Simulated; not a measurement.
**Run report: C$_{28}$H, geometry relaxation (part 3 of 3)**

The same run, continued: C$_{28}$H (defect cell, 29 atoms in the cell); DFT PBE, scalar-relativistic, plane waves, PAW, no spin polarisation; cutoff 420 eV, 4×4×3 k-mesh, Gaussian smearing of 0.1 eV. The structure derives from a Materials Project entry. It belongs to a series of runs on one base structure; here: H interstitial, charge +0, atoms relaxed.

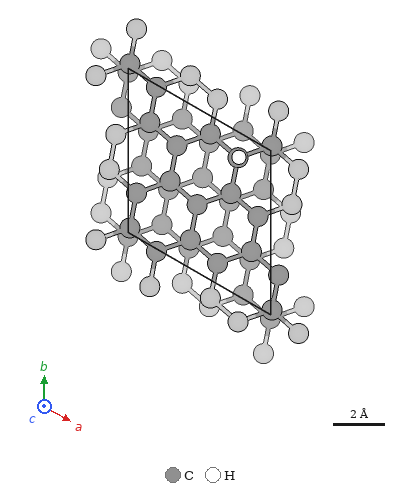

*The geometry at step 10 of the log (ball-and-stick view of the cell of the calculation, along the c axis; neighbours outside the cell are drawn fainter).*

Trajectory as extended XYZ, continued
```
29
Lattice="1.2333 -6.4082 0.0000 4.9331 4.2722 0.0000 0.0000 0.0000 8.4654" Properties=species:S:1:pos:R:3:forces:R:3 step=6 energy=-7039.90795
C     2.3434   -4.3620    2.2202    0.0022  -0.0027  -0.0162
C     1.1101   -2.2263    2.2233   -0.0025  -0.0253  -0.0029
C    -0.1236   -0.0918    2.2133    0.0007   0.0741   0.0412
C     3.5765   -2.2260    2.2261   -0.0237  -0.0135  -0.0129
C     2.3432   -0.0904    2.2200   -0.0104  -0.0027   0.0074
C     4.8089   -0.0890    2.2184    0.0317  -0.0434  -0.0109
C     3.5760    2.0456    2.2297   -0.0023  -0.0308  -0.0268
C     2.6076   -4.1662    6.2700    0.0707   0.2564   0.0188
C     1.3749   -2.0325    6.2477    0.0221  -0.0029  -0.0110
C     0.1562    0.0964    6.3497    0.8257  -0.4751  -0.8911
C     3.8278   -2.0301    6.3000   -0.7744  -0.3546  -0.1247
C     2.6059    0.1068    6.2648   -0.2498   0.0479   0.0322
C     5.0698    0.1183    6.2892   -0.0781   0.8154  -0.0836
C     3.8394    2.2438    6.2649    0.0124  -0.0913   0.0029
C     2.3432   -2.9381    2.2249   -0.0029   0.0035  -0.0097
C     1.1101   -0.8029    2.2193   -0.0002   0.0102  -0.0132
C     1.1100   -5.0733    2.2095   -0.0203  -0.0578   0.0588
C     3.5763   -0.8022    2.2213   -0.0037   0.0110  -0.0003
C     2.3428    1.3334    2.2236    0.0115   0.0115  -0.0019
C     4.8096    1.3338    2.2249   -0.0114   0.0412  -0.0140
C     4.8085   -2.9394    2.2275    0.0319   0.0266  -0.0535
C     3.8344   -3.4524    6.2743   -0.1538   0.0630  -0.0057
C     2.6084   -1.3202    6.2657    0.2672  -0.1342   0.0036
C     1.3845    0.8141    6.2739    0.0229  -0.2788   0.1495
C     5.0674   -1.3124    6.4419    0.6651  -0.3925   2.0871
C     3.8404    0.8225    6.2596    0.2812  -0.0254   0.0161
C     1.3718   -3.4537    6.2613   -0.0934  -0.0971   0.0007
C     5.0781    2.9487    6.2685    0.0152   0.1268   0.1087
H     5.5089   -1.5780   -0.7013   -0.8335   0.5404  -1.2546
29
Lattice="1.2333 -6.4082 0.0000 4.9331 4.2722 0.0000 0.0000 0.0000 8.4654" Properties=species:S:1:pos:R:3:forces:R:3 step=7 energy=-7040.41215
C     2.3414   -4.3636    2.2219    0.0037   0.0029  -0.0102
C     1.1079   -2.2279    2.2241   -0.0028  -0.0025  -0.0038
C    -0.1254   -0.0924    2.2175   -0.0035   0.0186   0.0193
C     3.5742   -2.2276    2.2259   -0.0080  -0.0110  -0.0122
C     2.3412   -0.0917    2.2221   -0.0113  -0.0035   0.0046
C     4.8072   -0.0911    2.2203    0.0109  -0.0122  -0.0011
C     3.5742    2.0441    2.2281   -0.0007  -0.0067  -0.0224
C     2.6143   -4.1666    6.2732    0.0828   0.0912  -0.0087
C     1.3836   -2.0349    6.2423    0.0937  -0.0340  -0.0673
C     0.1755    0.0878    6.3234    1.0581  -0.5269  -1.3853
C     3.8294   -2.0369    6.3232   -0.5340  -0.5474  -0.0720
C     2.6144    0.1042    6.2702    0.0456  -0.1585   0.0330
C     5.0787    0.1240    6.3161    0.0506   0.8122  -0.0322
C     3.8465    2.2423    6.2670    0.1690  -0.1400   0.0026
C     2.3411   -2.9397    2.2252   -0.0020  -0.0018  -0.0088
C     1.1080   -0.8040    2.2211    0.0062  -0.0049  -0.0064
C     1.1080   -5.0754    2.2150   -0.0065  -0.0149   0.0397
C     3.5742   -0.8037    2.2227    0.0010   0.0073  -0.0027
C     2.3411    1.3321    2.2245    0.0007   0.0080  -0.0055
C     4.8076    1.3325    2.2250   -0.0028   0.0149  -0.0126
C     4.8069   -2.9404    2.2256    0.0158   0.0087  -0.0264
C     3.8375   -3.4544    6.2777   -0.1551   0.1753   0.0490
C     2.6182   -1.3248    6.2696    0.0537   0.0330   0.0195
C     1.3964    0.8082    6.2742   -0.3263  -0.1596   0.1120
C     5.0829   -1.3187    6.5347    0.4183  -0.3269   0.4308
C     3.8511    0.8223    6.2689    0.2598   0.0566   0.0566
C     1.3782   -3.4543    6.2652   -0.1448  -0.1651   0.0669
C     5.0886    2.9458    6.2645   -0.1360   0.2875   0.0915
H     5.4077   -1.5189   -0.8570   -0.9359   0.5993   0.7528
29
Lattice="1.2333 -6.4082 0.0000 4.9331 4.2722 0.0000 0.0000 0.0000 8.4654" Properties=species:S:1:pos:R:3:forces:R:3 step=8 energy=-7040.59509
C     2.3428   -4.3625    2.2167    0.0008   0.0033   0.0212
C     1.1092   -2.2267    2.2178   -0.0016   0.0156  -0.0123
C    -0.1239   -0.0902    2.2171   -0.0015  -0.0374  -0.0129
C     3.5753   -2.2265    2.2178    0.0073  -0.0043  -0.0124
C     2.3424   -0.0904    2.2182   -0.0028  -0.0016  -0.0103
C     4.8090   -0.0905    2.2166   -0.0107   0.0206   0.0178
C     3.5758    2.0454    2.2173   -0.0025   0.0115  -0.0100
C     2.6204   -4.1761    6.2755   -0.0741  -0.1589   0.0142
C     1.3943   -2.0435    6.2242    0.0291  -0.0559  -0.0630
C     0.2023    0.0708    6.2571   -0.4240   0.2996   0.1576
C     3.8249   -2.0559    6.3401    0.2036  -0.1070  -0.0298
C     2.6280    0.0923    6.2722    0.2892  -0.0661  -0.0015
C     5.0880    0.1333    6.3393    0.0444  -0.0894  -0.0525
C     3.8575    2.2366    6.2679    0.0079   0.0232   0.0307
C     2.3423   -2.9387    2.2178   -0.0009  -0.0041  -0.0086
C     1.1095   -0.8025    2.2164   -0.0010  -0.0099   0.0152
C     1.1093   -5.0746    2.2184    0.0109   0.0248  -0.0274
C     3.5755   -0.8025    2.2177    0.0032   0.0048  -0.0038
C     2.3426    1.3335    2.2180   -0.0026   0.0036  -0.0112
C     4.8090    1.3339    2.2173    0.0021  -0.0159  -0.0056
C     4.8088   -2.9386    2.2155    0.0007  -0.0082   0.0198
C     3.8383   -3.4635    6.2850    0.1971   0.0160   0.0237
C     2.6279   -1.3373    6.2640   -0.1639   0.1976   0.0334
C     1.4081    0.7923    6.2628   -0.2069   0.1242  -0.1419
C     5.0933   -1.3280    6.6212    0.3235  -0.2335  -2.7031
C     3.8670    0.8206    6.2809   -0.1434   0.0435   0.0780
C     1.3840   -3.4610    6.2711    0.1663  -0.1155   0.0213
C     5.1017    2.9405    6.2441   -0.1700   0.0779  -0.1476
H     5.2470   -1.4139   -0.8158   -0.0802   0.0410   2.8238
29
Lattice="1.2333 -6.4082 0.0000 4.9331 4.2722 0.0000 0.0000 0.0000 8.4654" Properties=species:S:1:pos:R:3:forces:R:3 step=9 energy=-7040.69171
C     2.3447   -4.3609    2.2093   -0.0016   0.0019   0.0246
C     1.1111   -2.2250    2.2084    0.0034   0.0166  -0.0101
C    -0.1219   -0.0884    2.2119   -0.0006  -0.0472  -0.0274
C     3.5772   -2.2250    2.2074    0.0114  -0.0005  -0.0032
C     2.3442   -0.0887    2.2104    0.0041   0.0016  -0.0143
C     4.8111   -0.0889    2.2099   -0.0166   0.0264   0.0147
C     3.5778    2.0471    2.2053   -0.0035   0.0168   0.0051
C     2.6246   -4.1843    6.2775   -0.0597  -0.2092   0.0084
C     1.3994   -2.0497    6.2095   -0.0570  -0.0219  -0.0109
C     0.2083    0.0645    6.2457   -0.9382   0.5570   0.8128
C     3.8259   -2.0670    6.3337    0.5086   0.1615   0.1017
C     2.6353    0.0852    6.2713    0.2502   0.0060  -0.0239
C     5.0934    0.1328    6.3346    0.0766  -0.5231   0.0372
C     3.8625    2.2313    6.2694   -0.0218   0.0675   0.0215
C     2.3441   -2.9370    2.2078    0.0029  -0.0035  -0.0036
C     1.1114   -0.8008    2.2092   -0.0051  -0.0044   0.0151
C     1.1113   -5.0731    2.2150    0.0196   0.0301  -0.0546
C     3.5774   -0.8008    2.2094   -0.0012  -0.0026  -0.0047
C     2.3446    1.3353    2.2086   -0.0050  -0.0008  -0.0088
C     4.8110    1.3357    2.2073    0.0028  -0.0227   0.0017
C     4.8110   -2.9368    2.2050   -0.0081  -0.0100   0.0341
C     3.8422   -3.4714    6.2874    0.2335  -0.0457  -0.0327
C     2.6323   -1.3439    6.2560   -0.2088   0.1853   0.0038
C     1.4112    0.7843    6.2584   -0.0461   0.1767  -0.1524
C     5.0967   -1.3336    6.6328    0.5132  -0.2953   0.6155
C     3.8738    0.8171    6.2846   -0.2914   0.0324   0.0234
C     1.3899   -3.4681    6.2685    0.1754   0.0196  -0.0601
C     5.1047    2.9368    6.2317   -0.0612  -0.0754  -0.1441
H     5.1554   -1.3505   -0.6537   -0.0754  -0.0377  -1.1633
29
Lattice="1.2333 -6.4082 0.0000 4.9331 4.2722 0.0000 0.0000 0.0000 8.4654" Properties=species:S:1:pos:R:3:forces:R:3 step=10 energy=-7040.73014
C     2.3460   -4.3585    2.1975   -0.0092  -0.0126  -0.0282
C     1.1124   -2.2229    2.1952    0.0000  -0.0141   0.0110
C    -0.1211   -0.0882    2.1979    0.0071   0.0537  -0.0093
C     3.5786   -2.2230    2.1955   -0.0144   0.0039   0.0103
C     2.3453   -0.0867    2.1948   -0.0026  -0.0014   0.0112
C     4.8115   -0.0860    2.1969    0.0223  -0.0262  -0.0255
C     3.5785    2.0489    2.1956    0.0012  -0.0141   0.0067
C     2.6312   -4.1890    6.2862   -0.0016   0.2308  -0.0331
C     1.3941   -2.0486    6.2182    0.1196   0.0712  -0.0009
C     0.1791    0.0794    6.3417    1.0138  -0.6393  -0.5295
C     3.8443   -2.0598    6.3427   -0.5760  -0.3561  -0.1062
C     2.6339    0.0880    6.2799   -0.2648  -0.1114  -0.0308
C     5.0989    0.1073    6.3342    0.0080   0.6855  -0.0402
C     3.8659    2.2262    6.2819    0.0436  -0.0289  -0.0314
C     2.3454   -2.9349    2.1953    0.0014   0.0028   0.0042
C     1.1126   -0.7994    2.1973   -0.0059   0.0074  -0.0246
C     1.1127   -5.0706    2.1960   -0.0207  -0.0277   0.0246
C     3.5783   -0.7988    2.1952    0.0045   0.0065   0.0010
C     2.3453    1.3372    2.1953    0.0096  -0.0031   0.0090
C     4.8120    1.3375    2.1953   -0.0077   0.0135   0.0041
C     4.8114   -2.9358    2.1977    0.0163   0.0134  -0.0206
C     3.8559   -3.4711    6.2944   -0.2536   0.0400  -0.0015
C     2.6294   -1.3384    6.2657    0.2509  -0.1842   0.0548
C     1.3984    0.7866    6.2789    0.1320  -0.0112   0.1848
C     5.1051   -1.3430    6.6404   -0.4221   0.3453   0.4987
C     3.8713    0.8091    6.2871    0.2333  -0.0736   0.0194
C     1.3966   -3.4733    6.2680   -0.2628  -0.0094  -0.0045
C     5.0970    2.9433    6.2532    0.1321  -0.0550   0.1970
H     5.1406   -1.3590   -0.6855   -0.1547   0.0946  -0.1518
29
Lattice="1.2333 -6.4082 0.0000 4.9331 4.2722 0.0000 0.0000 0.0000 8.4654" Properties=species:S:1:pos:R:3:forces:R:3 step=11 energy=-7040.76381
C     2.3466   -4.3582    2.1855    0.0033   0.0061   0.0171
C     1.1130   -2.2222    2.1863   -0.0007   0.0054  -0.0116
C    -0.1200   -0.0861    2.1850   -0.0042  -0.0156   0.0032
C     3.5792   -2.2221    2.1867    0.0054  -0.0025  -0.0081
C     2.3460   -0.0860    2.1871    0.0023   0.0005  -0.0119
C     4.8127   -0.0857    2.1854   -0.0058   0.0034   0.0126
C     3.5795    2.0498    2.1860   -0.0001   0.0044  -0.0071
C     2.6256   -4.1865    6.2935   -0.0137  -0.1184   0.0280
C     1.4004   -2.0495    6.2332   -0.0579  -0.0339   0.0458
C     0.1963    0.0689    6.3254   -0.0620   0.0699   0.1627
C     3.8344   -2.0713    6.3461    0.1006   0.1067  -0.0057
C     2.6339    0.0816    6.2914    0.1062   0.0359   0.0712
C     5.0961    0.1233    6.3474   -0.0035  -0.1280  -0.0328
C     3.8663    2.2259    6.2924   -0.0262   0.0427   0.0489
C     2.3461   -2.9343    2.1864   -0.0027  -0.0019  -0.0040
C     1.1132   -0.7982    2.1852    0.0037  -0.0050   0.0116
C     1.1133   -5.0702    2.1866    0.0042   0.0098  -0.0215
C     3.5792   -0.7979    2.1865    0.0006  -0.0011  -0.0025
C     2.3464    1.3379    2.1867   -0.0042   0.0044  -0.0068
C     4.8127    1.3384    2.1856    0.0031  -0.0022   0.0006
C     4.8126   -2.9343    2.1848   -0.0023  -0.0040   0.0093
C     3.8477   -3.4758    6.3006    0.1055  -0.0124  -0.0065
C     2.6342   -1.3466    6.2795   -0.0819   0.1143  -0.0403
C     1.4061    0.7842    6.2988    0.0091   0.0451  -0.1151
C     5.0989   -1.3383    6.6491    0.0573  -0.0619   0.0150
C     3.8724    0.8110    6.3018   -0.0817   0.0218  -0.0140
C     1.3906   -3.4698    6.2790    0.1181  -0.0399   0.0018
C     5.1060    2.9376    6.2775   -0.1322  -0.0579  -0.1182
H     5.1210   -1.3490   -0.6871   -0.0404   0.0143  -0.0130
29
Lattice="1.2333 -6.4082 0.0000 4.9331 4.2722 0.0000 0.0000 0.0000 8.4654" Properties=species:S:1:pos:R:3:forces:R:3 step=12 energy=-7040.76778
C     2.3494   -4.3560    2.1725    0.0071   0.0027   0.0028
C     1.1159   -2.2202    2.1724    0.0002   0.0013  -0.0002
C    -0.1172   -0.0843    2.1740    0.0067  -0.0036  -0.0099
C     3.5823   -2.2201    2.1725   -0.0076  -0.0064   0.0024
C     2.3491   -0.0840    2.1719   -0.0062   0.0032   0.0017
C     4.8156   -0.0838    2.1739    0.0005   0.0063  -0.0065
C     3.5824    2.0519    2.1716    0.0000  -0.0030   0.0019
C     2.6261   -4.1909    6.3073    0.0040  -0.0093  -0.0021
C     1.3970   -2.0528    6.2465   -0.0062  -0.0061  -0.0081
C     0.1945    0.0665    6.3517   -0.0049   0.0026   0.0085
C     3.8340   -2.0712    6.3522   -0.0009   0.0011   0.0080
C     2.6341    0.0805    6.3074    0.0035   0.0004  -0.0074
C     5.0960    0.1180    6.3529   -0.0048  -0.0061   0.0055
C     3.8637    2.2237    6.3075    0.0089   0.0033  -0.0025
C     2.3491   -2.9322    2.1722   -0.0028  -0.0010  -0.0013
C     1.1161   -0.7962    2.1723    0.0030  -0.0022   0.0019
C     1.1161   -5.0681    2.1744    0.0070   0.0008  -0.0063
C     3.5823   -0.7960    2.1729   -0.0073   0.0014  -0.0029
C     2.3492    1.3400    2.1714    0.0002   0.0014   0.0059
C     4.8156    1.3402    2.1724    0.0012   0.0091   0.0005
C     4.8156   -2.9323    2.1725    0.0005  -0.0084   0.0010
C     3.8482   -3.4772    6.3125   -0.0145   0.0021  -0.0072
C     2.6308   -1.3466    6.2886   -0.0045   0.0055   0.0028
C     1.4050    0.7819    6.3118    0.0007  -0.0001  -0.0015
C     5.0970   -1.3411    6.6615   -0.0008   0.0020   0.0013
C     3.8712    0.8086    6.3125   -0.0003   0.0026  -0.0007
C     1.3918   -3.4745    6.2893    0.0101   0.0096  -0.0033
C     5.1013    2.9345    6.2889    0.0092  -0.0119  -0.0026
H     5.0982   -1.3420   -0.6754   -0.0018   0.0029   0.0187
29
Lattice="1.2333 -6.4082 0.0000 4.9331 4.2722 0.0000 0.0000 0.0000 8.4654" Properties=species:S:1:pos:R:3:forces:R:3 step=13 energy=-7040.76778
C     2.3494   -4.3560    2.1725    0.0070   0.0028   0.0028
C     1.1159   -2.2202    2.1724    0.0000   0.0014  -0.0003
C    -0.1172   -0.0843    2.1740    0.0070  -0.0038  -0.0099
C     3.5823   -2.2201    2.1725   -0.0076  -0.0064   0.0024
C     2.3491   -0.0840    2.1719   -0.0064   0.0030   0.0017
C     4.8156   -0.0838    2.1739    0.0005   0.0065  -0.0065
C     3.5824    2.0519    2.1716    0.0002  -0.0030   0.0018
C     2.6261   -4.1909    6.3073    0.0040  -0.0093  -0.0021
C     1.3970   -2.0528    6.2465   -0.0062  -0.0061  -0.0081
C     0.1945    0.0665    6.3517   -0.0048   0.0025   0.0085
C     3.8340   -2.0712    6.3522   -0.0009   0.0011   0.0081
C     2.6341    0.0805    6.3074    0.0036   0.0004  -0.0074
C     5.0960    0.1180    6.3529   -0.0048  -0.0061   0.0056
C     3.8637    2.2237    6.3075    0.0089   0.0033  -0.0024
C     2.3491   -2.9322    2.1722   -0.0028  -0.0012  -0.0013
C     1.1161   -0.7962    2.1723    0.0030  -0.0021   0.0019
C     1.1161   -5.0681    2.1744    0.0071   0.0010  -0.0063
C     3.5823   -0.7960    2.1729   -0.0073   0.0014  -0.0029
C     2.3492    1.3400    2.1714    0.0000   0.0013   0.0059
C     4.8156    1.3402    2.1724    0.0013   0.0090   0.0005
C     4.8156   -2.9323    2.1725    0.0005  -0.0083   0.0010
C     3.8482   -3.4772    6.3125   -0.0143   0.0017  -0.0072
C     2.6308   -1.3466    6.2886   -0.0046   0.0057   0.0028
C     1.4050    0.7819    6.3118    0.0005  -0.0002  -0.0014
C     5.0970   -1.3411    6.6615   -0.0006   0.0020   0.0009
C     3.8712    0.8086    6.3125   -0.0004   0.0030  -0.0007
C     1.3918   -3.4745    6.2893    0.0102   0.0094  -0.0033
C     5.1013    2.9345    6.2889    0.0088  -0.0119  -0.0026
H     5.0982   -1.3420   -0.6754   -0.0019   0.0029   0.0188
```

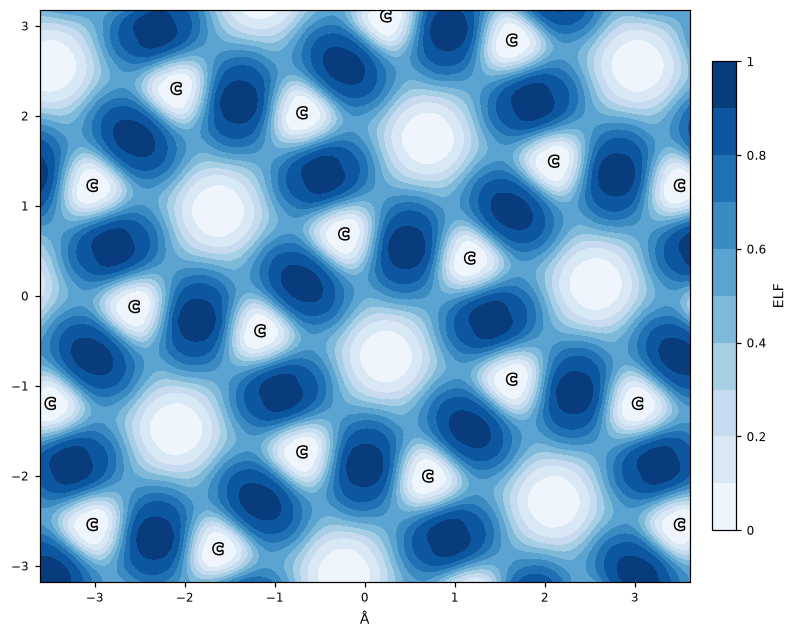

*Electron localisation function on the (001) plane of the calculation cell.*

The plotted fields are those of the smooth pseudo-waves, so they aren't physical inside the PAW spheres.

Key numbers

- outcome: converged
- electrons treated: 113
- free energy: −7040.7678 eV
- Fermi energy: 4.984 eV
- gap on the k-point mesh: none (metallic)
- final volume: 312.21 Å³
- largest force (length of the vector) at the end: 0.019 eV/Å
- hardware: 4 threads of AMD EPYC (Zen 3), 189 GiB of memory available, shared host
- wall time: 14 min (CPU time 48 min)
- peak memory: 1.2 GiB
